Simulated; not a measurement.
# Geometry relaxation, with input and output: WO3 (part 1 of 2)

WO3 (8 atoms in the cell), computed with DFT, PBE, plane waves, PAW, Ueff = 20 eV on W d, no spin polarisation.

The structure derives from a Materials Project entry. Some settings of this run were made unusual or wrong on purpose.

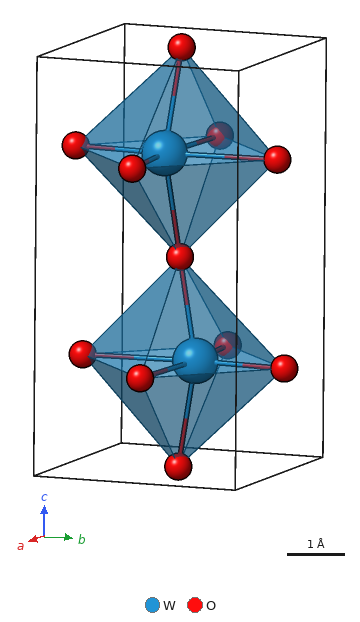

Figure 1. The input geometry (polyhedral view of the cell of the calculation, seen slightly off an axis; polyhedra are completed across the faces of the cell).

## Input
```yaml
crystal:
  lattice:
    - [2.7503766031, -2.7638223038, 0.0]
    - [2.7503766031, 2.7638223038, 0.0]
    - [-0.1062292209, 0.1067485411, 7.5299233733]
  atoms:
    - { symbol: W, position: [0.55614581, 0.4438252847, 0.7502382742] }
    - { symbol: W, position: [0.44385419, 0.5561747153, 0.2497617258] }
    - { symbol: O, position: [0.5, 0.5, 0.5] }
    - { symbol: O, position: [0.5, 0.5, 0.0] }
    - { symbol: O, position: [0.4822082704, 0.0137313168, 0.2499123564] }
    - { symbol: O, position: [0.9863001355, 0.517833001, 0.2495453785] }
    - { symbol: O, position: [0.5177917296, 0.9862686832, 0.7500876436] }
    - { symbol: O, position: [0.0136998645, 0.482166999, 0.7504546215] }
basis:
  ecutwfc: 420
kpoints:
  mp_grid: { grid: [8, 8, 4] }
hamiltonian:
  xc: pbe
  hubbard: { sites: [{ species: W, l: d, u_eff: 20.0 }] }
scf:
  occupations: { method: gaussian, width: 0.02 }
  max_iter: 75
output:
  forces: true
  eigenvalues: true
  stress: true
relax:
  adjacent_minimum: "off"
  f_tol: 0.008
  max_steps: 40
```

Launched with:
```bash
dft run input.yaml --threads 2 --pin off --max-ram 5120MiB --backend cpu --events-out ev --progress --plain --runs-dir out
```

## What the program printed
```
Warning: output.stress: scf.convergence.dr2_threshold = 6.4e-8 eV (the default of a walk held to its f_tol) is looser than the 8e-10 eV advised for a printed stress (1e-10 eV for each atom of the cell: 8). What an SCF threshold leaves in a stress goes as its square root, and in the free energy as the threshold itself, and one threshold admits the most on a small cell: of the crystals measured, under no hybrid functional and no lock of the moments, on runs that ended without the residual-converged pass, on stresses that held no estimate of that error, the worst erred by over 100 MPa in a component at 1e-7 eV an atom and by under 5 at 1e-10. Every solve of this run answers to scf.convergence.dr2_threshold, and the tensor of one is reported: a single SCF on the reported geometry and on this run's grids (its basis.xc_grid and basis.ecutrho_ratio typed), with scf.convergence.dr2_threshold at 8e-10 eV or tighter, prints it and tightens no other solve. Else set scf.convergence.dr2_threshold to 8e-10 eV or tighter. The threshold is an SCF's pass mark: one that does not reach it within its budget of iterations ends unconverged, or closes short of it on a stop that the run arms, and scf.convergence.dr2_threshold's page says what that costs each kind of run
The last accepted step is kept in [file] (removed where the run ends without a failure and the disk answers)
W: projections on atomic orbitals take those of the free atom [Kr 4d10 4f14] 5s2 5p6 5d4 6s2, of charge +0.00 (hamiltonian.pseudopotentials.projection_atoms); the dataset's partial waves leave at most 6.5e-5 of an orbital's norm unspanned inside its sphere
O: projections on atomic orbitals take those of the free atom [He] 2s2 2p4, of charge +0.00 (hamiltonian.pseudopotentials.projection_atoms); the dataset's partial waves leave at most 1.9e-8 of an orbital's norm unspanned inside its sphere
Engine: dft, x86_64-unknown-linux-gnu
Pseudopotentials: kind: paw
Pseudopotential: W, paw, valence charge 14, recommended cutoff 420 eV (normal), W.paw
Pseudopotential: O, paw, valence charge 6, recommended cutoff 420 eV (normal), O.paw
Functional definition: PBE
  parameter kappa = 0.804
  parameter beta = 0.06672455060314922
  exchange = pbe_x(kappa = kappa, mu = beta*pi^2/3)
  correlation = pbe_c(beta = beta)
Crystal: 8 atoms, lattice volume = 114.478 Å³
Basis set: ecut = 420 eV, 2257 PW (Γ), exchange–correlation on 54×54×108 points (8 copies of the dense FFT grid, shifted against one another)
Bands: 40, of which v1, the nominal top of the filled ones, is band 32 counted from 1 (31 counted from 0)
Symmetry: 2 space group operations
Space group: P-1 (ITA 2), of the structure as read, at distance tolerance 4.9e-5 Å
k-points: 132 of 256
Non-local potential: W, projectors of the file, l = 0: 3, l = 1: 2, l = 2: 2, l = 3: 1
Non-local potential: O, projectors of the file, l = 0: 2, l = 1: 2, l = 2: 1
PAW form: soft (Blöchl's): semilocal exchange-correlation on the pseudo side does not see the compensation charge
PAW one-centre angular grid: W, 590 points (default); XC on 64 Gauss nodes
PAW one-centre angular grid: O, 110 points (default); XC on 64 Gauss nodes
Initial density: superposition of atomic densities (chi_scale 0.1, normalization cell, long waves of neutral atoms under a Hubbard term (reshape's long-wave potential 0.00 eV rms, cloud 2.28 Å wide))
Initial wavefunctions: pseudopotential atomic-orbital guess
Functional: x = pbe(κ = 0.804, μ = 0.2195149727645171), c = pbe(β = 0.06672455060314922)
SCF iter   1: F=—  HF=-24138.601191 eV  |F-HF|=—  |Δ(HF+E_count)|=         —  Δρ=1.62e-1  dr2=3.15e1  ethr=3.10e-3  ⟨swp⟩=6.0  Hψ=20786  notcnv=0
preconditioner: auto → Resta (q_TF=auto, 2.476 Å⁻¹)  ε∞=4.1  [insulator: Δε(μ)=5.231 eV  Ē_g=13.673 eV  σ=0.020 eV  W_gap=1.00  n_scr=36 (ndim 8)  ℏωp=24.0 eV  f_vac=0.124  D(μ)=0.00/eV (n_scr^D=0)  ε∞_Penn≈4.1]
SCF iter   2: F=—  HF=-24132.665537 eV  |F-HF|=—  |Δ(HF+E_count)|=    5.94e0  Δρ=5.22e-2  dr2=1.70e0  ethr=3.10e-3  ⟨swp⟩=3.8  Hψ=14624  notcnv=0  defer=268
SCF iter   3: F=—  HF=-24132.596696 eV  |F-HF|=—  |Δ(HF+E_count)|=   6.88e-2  Δρ=2.60e-2  dr2=4.59e-1  ethr=2.66e-3  ⟨swp⟩=2.3  Hψ=7352  notcnv=0  defer=250
SCF iter   4: F=—  HF=-24132.723336 eV  |F-HF|=—  |Δ(HF+E_count)|=   1.27e-1  Δρ=6.02e-3  dr2=2.43e-2  ethr=7.17e-4  ⟨swp⟩=3.9  Hψ=10603  notcnv=0  defer=243
SCF iter   5: F=—  HF=-24132.770844 eV  |F-HF|=—  |Δ(HF+E_count)|=   4.75e-2  Δρ=5.87e-3  dr2=2.77e-2  ethr=3.80e-5  ⟨swp⟩=4.1  Hψ=11673  notcnv=0  defer=231
SCF iter   6: F=—  HF=-24132.775449 eV  |F-HF|=—  |Δ(HF+E_count)|=   4.60e-3  Δρ=1.81e-3  dr2=3.39e-3  ethr=3.80e-5  ⟨swp⟩=3.5  Hψ=9905  notcnv=0  defer=230
SCF iter   7: F=—  HF=-24132.779681 eV  |F-HF|=—  |Δ(HF+E_count)|=   4.23e-3  Δρ=6.28e-4  dr2=2.57e-4  ethr=5.30e-6  ⟨swp⟩=3.7  Hψ=11826  notcnv=0  defer=244
SCF iter   8: F=—  HF=-24132.779941 eV  |F-HF|=—  |Δ(HF+E_count)|=   2.60e-4  Δρ=2.03e-4  dr2=4.80e-5  ethr=4.02e-7  ⟨swp⟩=2.3  Hψ=9175  notcnv=0  defer=242
SCF iter   9: F=—  HF=-24132.779982 eV  |F-HF|=—  |Δ(HF+E_count)|=   4.05e-5  Δρ=2.56e-4  dr2=6.09e-5  ethr=7.50e-8  ⟨swp⟩=2.4  Hψ=8456  notcnv=0  defer=242
SCF iter  10: F=—  HF=-24132.779980 eV  |F-HF|=—  |Δ(HF+E_count)|=   1.35e-6  Δρ=6.46e-5  dr2=3.14e-6  ethr=7.50e-8  ⟨swp⟩=2.0  Hψ=8208  notcnv=0  defer=242
SCF iter  11: F=-24132.779989 eV  HF=-24132.779988 eV  |F-HF|=4.23e-7  |Δ(HF+E_count)|=   7.87e-6  Δρ=2.92e-5  dr2=5.72e-7  ethr=2.50e-9  ⟨swp⟩=13.6  Hψ=28047  notcnv=0
SCF 1 converged in 11 iterations: F = -24132.779989 eV  dr2 = 5.72e-7
  greatest PAW one-centre occupation: 1.000 electrons in one spin orbital (limit 2), on the W atom at site 1 (counted from 0), in its partial waves of l = 0
relax step   1: F+E_penalty+E_count = -24132.77998851 eV  Δ(F+E_penalty+E_count) = +0.000e0 eV  max|allowed force component| = 1.789e0 eV/Å  Δτ_max = 0.0000 Å  (11 SCF iters, dr2 threshold 1.60e-6 eV, accepted)
Initial density: handed on by an earlier stage of this run
Initial wavefunctions: those handed on with the density
iter 1 solved again at ethr=5.97e-5 eV; its pass at ethr=3.10e-3 eV (dr2=3.82e-2 eV) is discarded
SCF iter   1: F=—  HF=-24132.871839 eV  |F-HF|=—  |Δ(HF+E_count)|=         —  Δρ=8.95e-3  dr2=3.80e-2  ethr=5.97e-5  ⟨swp⟩=1.8  Hψ=19752  notcnv=0  defer=228
preconditioner: auto → Resta (q_TF=auto, 2.476 Å⁻¹)  ε∞=5.0  [insulator: Δε(μ)=3.904 eV  Ē_g=12.064 eV  σ=0.020 eV  W_gap=1.00  n_scr=36 (ndim 8)  ℏωp=24.0 eV  f_vac=0.206  D(μ)=0.00/eV (n_scr^D=0)  ε∞_Penn≈5.0]
SCF iter   2: F=—  HF=-24132.870056 eV  |F-HF|=—  |Δ(HF+E_count)|=   1.78e-3  Δρ=4.91e-3  dr2=1.30e-2  ethr=5.94e-5  ⟨swp⟩=2.0  Hψ=5880  notcnv=0  defer=228
SCF iter   3: F=—  HF=-24132.871155 eV  |F-HF|=—  |Δ(HF+E_count)|=   1.10e-3  Δρ=1.78e-3  dr2=2.44e-3  ethr=2.02e-5  ⟨swp⟩=2.5  Hψ=8891  notcnv=0  defer=228
SCF iter   4: F=—  HF=-24132.870827 eV  |F-HF|=—  |Δ(HF+E_count)|=   3.27e-4  Δρ=3.99e-4  dr2=1.08e-4  ethr=3.81e-6  ⟨swp⟩=2.0  Hψ=8343  notcnv=0  defer=228
SCF iter   5: F=—  HF=-24132.871019 eV  |F-HF|=—  |Δ(HF+E_count)|=   1.92e-4  Δρ=1.38e-4  dr2=1.18e-5  ethr=1.69e-7  ⟨swp⟩=2.2  Hψ=8377  notcnv=0  defer=228
SCF iter   6: F=-24132.871061 eV  HF=-24132.871060 eV  |F-HF|=7.65e-7  |Δ(HF+E_count)|=   4.11e-5  Δρ=7.33e-5  dr2=3.32e-6  ethr=1.84e-8  ⟨swp⟩=12.0  Hψ=24980  notcnv=0
SCF 2 converged in 6 iterations: F = -24132.871061 eV  dr2 = 3.32e-6
relax step   2: F+E_penalty+E_count = -24132.87106086 eV  Δ(F+E_penalty+E_count) = -9.107e-2 eV  max|allowed force component| = 1.255e0 eV/Å  Δτ_max = 0.0493 Å  (6 SCF iters, dr2 threshold 1.00e-4 eV, accepted)
SCF iter   1: F=—  HF=-24132.963227 eV  |F-HF|=—  |Δ(HF+E_count)|=         —  Δρ=1.03e-2  dr2=5.20e-2  ethr=5.13e-4  ⟨swp⟩=4.7  Hψ=14702  notcnv=0  defer=238
preconditioner: auto → Resta (q_TF=auto, 2.476 Å⁻¹)  ε∞=5.0  [insulator: Δε(μ)=3.740 eV  Ē_g=11.954 eV  σ=0.020 eV  W_gap=1.00  n_scr=36 (ndim 8)  ℏωp=24.0 eV  f_vac=0.205  D(μ)=0.00/eV (n_scr^D=0)  ε∞_Penn≈5.0]
SCF iter   2: F=—  HF=-24132.964648 eV  |F-HF|=—  |Δ(HF+E_count)|=   1.42e-3  Δρ=5.56e-3  dr2=1.55e-2  ethr=8.13e-5  ⟨swp⟩=2.1  Hψ=7170  notcnv=0  defer=241
SCF iter   3: F=—  HF=-24132.968558 eV  |F-HF|=—  |Δ(HF+E_count)|=   3.91e-3  Δρ=1.16e-3  dr2=1.20e-3  ethr=2.42e-5  ⟨swp⟩=3.0  Hψ=9233  notcnv=0  defer=241
SCF iter   4: F=—  HF=-24132.969668 eV  |F-HF|=—  |Δ(HF+E_count)|=   1.11e-3  Δρ=7.81e-4  dr2=5.29e-4  ethr=1.87e-6  ⟨swp⟩=2.1  Hψ=9177  notcnv=0  defer=241
SCF iter   5: F=—  HF=-24132.970021 eV  |F-HF|=—  |Δ(HF+E_count)|=   3.53e-4  Δρ=2.05e-4  dr2=2.62e-5  ethr=8.26e-7  ⟨swp⟩=2.4  Hψ=8911  notcnv=0  defer=241
SCF iter   6: F=—  HF=-24132.970125 eV  |F-HF|=—  |Δ(HF+E_count)|=   1.04e-4  Δρ=1.98e-4  dr2=3.95e-5  ethr=4.09e-8  ⟨swp⟩=12.3  Hψ=26001  notcnv=0
SCF iter   7: F=—  HF=-24132.970130 eV  |F-HF|=—  |Δ(HF+E_count)|=   4.38e-6  Δρ=1.12e-4  dr2=1.22e-5  ethr=4.09e-8  ⟨swp⟩=7.3  Hψ=21860  notcnv=0
SCF iter   8: F=-24132.970131 eV  HF=-24132.970131 eV  |F-HF|=1.66e-7  |Δ(HF+E_count)|=   1.20e-6  Δρ=2.86e-5  dr2=7.92e-7  ethr=1.90e-8  ⟨swp⟩=6.3  Hψ=20358  notcnv=0
SCF 3 converged in 8 iterations: F = -24132.970131 eV  dr2 = 7.92e-7
relax step   3: F+E_penalty+E_count = -24132.97013083 eV  Δ(F+E_penalty+E_count) = -9.907e-2 eV  max|allowed force component| = 4.619e-1 eV/Å  Δτ_max = 0.0605 Å  (8 SCF iters, dr2 threshold 9.85e-5 eV, accepted)
iter 1 solved again at ethr=3.00e-4 eV; its pass at ethr=3.10e-3 eV (dr2=1.92e-1 eV) is discarded
SCF iter   1: F=—  HF=-24132.997037 eV  |F-HF|=—  |Δ(HF+E_count)|=         —  Δρ=2.09e-2  dr2=1.87e-1  ethr=3.00e-4  ⟨swp⟩=1.5  Hψ=22326  notcnv=0  defer=248
preconditioner: auto → Resta (q_TF=auto, 2.476 Å⁻¹)  ε∞=5.1  [insulator: Δε(μ)=3.127 eV  Ē_g=11.882 eV  σ=0.020 eV  W_gap=1.00  n_scr=36 (ndim 8)  ℏωp=24.0 eV  f_vac=0.205  D(μ)=0.00/eV (n_scr^D=0)  ε∞_Penn≈5.1]
SCF iter   2: F=—  HF=-24133.002065 eV  |F-HF|=—  |Δ(HF+E_count)|=   5.03e-3  Δρ=1.17e-2  dr2=6.55e-2  ethr=2.93e-4  ⟨swp⟩=2.0  Hψ=5808  notcnv=0  defer=249
SCF iter   3: F=—  HF=-24133.009756 eV  |F-HF|=—  |Δ(HF+E_count)|=   7.69e-3  Δρ=1.96e-3  dr2=3.17e-3  ethr=1.02e-4  ⟨swp⟩=2.4  Hψ=8385  notcnv=0  defer=265
SCF iter   4: F=—  HF=-24133.009963 eV  |F-HF|=—  |Δ(HF+E_count)|=   2.07e-4  Δρ=7.30e-4  dr2=4.02e-4  ethr=4.95e-6  ⟨swp⟩=2.0  Hψ=9185  notcnv=0  defer=268
SCF iter   5: F=—  HF=-24133.010379 eV  |F-HF|=—  |Δ(HF+E_count)|=   4.16e-4  Δρ=2.43e-4  dr2=4.43e-5  ethr=6.28e-7  ⟨swp⟩=2.0  Hψ=8183  notcnv=0  defer=268
SCF iter   6: F=—  HF=-24133.010470 eV  |F-HF|=—  |Δ(HF+E_count)|=   9.15e-5  Δρ=1.51e-4  dr2=1.82e-5  ethr=4.51e-8  ⟨swp⟩=11.7  Hψ=26570  notcnv=0
SCF iter   7: F=-24133.010480 eV  HF=-24133.010483 eV  |F-HF|=2.37e-6  |Δ(HF+E_count)|=   1.27e-5  Δρ=7.93e-5  dr2=5.29e-6  ethr=2.84e-8  ⟨swp⟩=7.6  Hψ=22874  notcnv=0
SCF 4 converged in 7 iterations: F = -24133.010480 eV  dr2 = 5.29e-6
relax step   4: F+E_penalty+E_count = -24133.01048045 eV  Δ(F+E_penalty+E_count) = -4.035e-2 eV  max|allowed force component| = 1.333e-2 eV/Å  Δτ_max = 0.1321 Å  (7 SCF iters, dr2 threshold 2.89e-5 eV, accepted)
iter 1 solved again at ethr=8.27e-9 eV; its pass at ethr=3.10e-3 eV (dr2=5.29e-6 eV) is discarded
SCF iter   1: F=—  HF=-24133.010483 eV  |F-HF|=—  |Δ(HF+E_count)|=         —  Δρ=7.93e-5  dr2=5.29e-6  ethr=8.27e-9  ⟨swp⟩=1.0  Hψ=13728  notcnv=0
preconditioner: auto → Resta (q_TF=auto, 2.476 Å⁻¹)  ε∞=5.1  [insulator: Δε(μ)=2.941 eV  Ē_g=11.860 eV  σ=0.020 eV  W_gap=1.00  n_scr=36 (ndim 8)  ℏωp=24.0 eV  f_vac=0.203  D(μ)=0.00/eV (n_scr^D=0)  ε∞_Penn≈5.1]
SCF iter   2: F=—  HF=-24133.010483 eV  |F-HF|=—  |Δ(HF+E_count)|=   1.35e-7  Δρ=2.63e-5  dr2=6.46e-7  ethr=8.27e-9  ⟨swp⟩=2.0  Hψ=8005  notcnv=0
SCF iter   3: F=—  HF=-24133.010484 eV  |F-HF|=—  |Δ(HF+E_count)|=   8.50e-7  Δρ=1.90e-5  dr2=2.82e-7  ethr=1.01e-9  ⟨swp⟩=2.1  Hψ=7301  notcnv=0
SCF iter   4: F=-24133.010485 eV  HF=-24133.010485 eV  |F-HF|=7.42e-9  |Δ(HF+E_count)|=   1.29e-6  Δρ=8.13e-6  dr2=6.24e-8  ethr=1.00e-10  ⟨swp⟩=5.5  Hψ=26401  notcnv=0
SCF 5 converged in 4 iterations: F = -24133.010485 eV  dr2 = 6.24e-8
relax step   5: F+E_penalty+E_count = -24133.01048509 eV  Δ(F+E_penalty+E_count) = -4.644e-6 eV  max|allowed force component| = 1.253e-2 eV/Å  Δτ_max = 0.0000 Å  (4 SCF iters, accepted)
SCF iter   1: F=—  HF=-24133.010798 eV  |F-HF|=—  |Δ(HF+E_count)|=         —  Δρ=3.16e-3  dr2=4.22e-3  ethr=8.04e-5  ⟨swp⟩=3.3  Hψ=13769  notcnv=0  defer=247
preconditioner: auto → Resta (q_TF=auto, 2.476 Å⁻¹)  ε∞=5.1  [insulator: Δε(μ)=2.922 eV  Ē_g=11.858 eV  σ=0.020 eV  W_gap=1.00  n_scr=36 (ndim 8)  ℏωp=24.0 eV  f_vac=0.203  D(μ)=0.00/eV (n_scr^D=0)  ε∞_Penn≈5.1]
SCF iter   2: F=—  HF=-24133.010718 eV  |F-HF|=—  |Δ(HF+E_count)|=   7.98e-5  Δρ=1.76e-3  dr2=1.43e-3  ethr=6.59e-6  ⟨swp⟩=1.0  Hψ=6336  notcnv=0  defer=247
SCF iter   3: F=—  HF=-24133.010773 eV  |F-HF|=—  |Δ(HF+E_count)|=   5.57e-5  Δρ=1.70e-4  dr2=1.80e-5  ethr=2.24e-6  ⟨swp⟩=2.4  Hψ=8419  notcnv=0  defer=247
SCF iter   4: F=—  HF=-24133.010779 eV  |F-HF|=—  |Δ(HF+E_count)|=   5.79e-6  Δρ=8.47e-5  dr2=5.71e-6  ethr=2.82e-8  ⟨swp⟩=2.0  Hψ=8349  notcnv=0  defer=247
SCF iter   5: F=—  HF=-24133.010781 eV  |F-HF|=—  |Δ(HF+E_count)|=   1.32e-6  Δρ=1.93e-5  dr2=3.11e-7  ethr=8.92e-9  ⟨swp⟩=2.0  Hψ=7903  notcnv=0  defer=247
SCF iter   6: F=-24133.010781 eV  HF=-24133.010781 eV  |F-HF|=1.28e-8  |Δ(HF+E_count)|=   5.02e-7  Δρ=8.39e-6  dr2=5.40e-8  ethr=1.00e-10  ⟨swp⟩=12.1  Hψ=27130  notcnv=0
SCF 6 converged in 6 iterations: F = -24133.010781 eV  dr2 = 5.40e-8
relax step   6: F+E_penalty+E_count = -24133.01078106 eV  Δ(F+E_penalty+E_count) = -2.960e-4 eV  max|allowed force component| = 2.010e-3 eV/Å  Δτ_max = 0.0175 Å  (6 SCF iters, accepted)
```

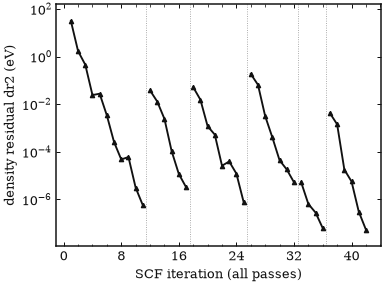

Figure 2. Convergence of the self-consistent field: density residual dr2 against the SCF iteration. The dotted lines part the SCF passes of the relaxation: geometry steps, rejected trials and re-solves on a re-selected basis. The 6 passes take 4 to 11 iterations each, 42 in all.

The run behind this (8 atoms in its input) took 2.9 min of wall time on 2 threads of AMD EPYC 7R43 (Zen 3), with a peak memory of 1.1 GiB. The host was shared with other jobs. The program was a development build.
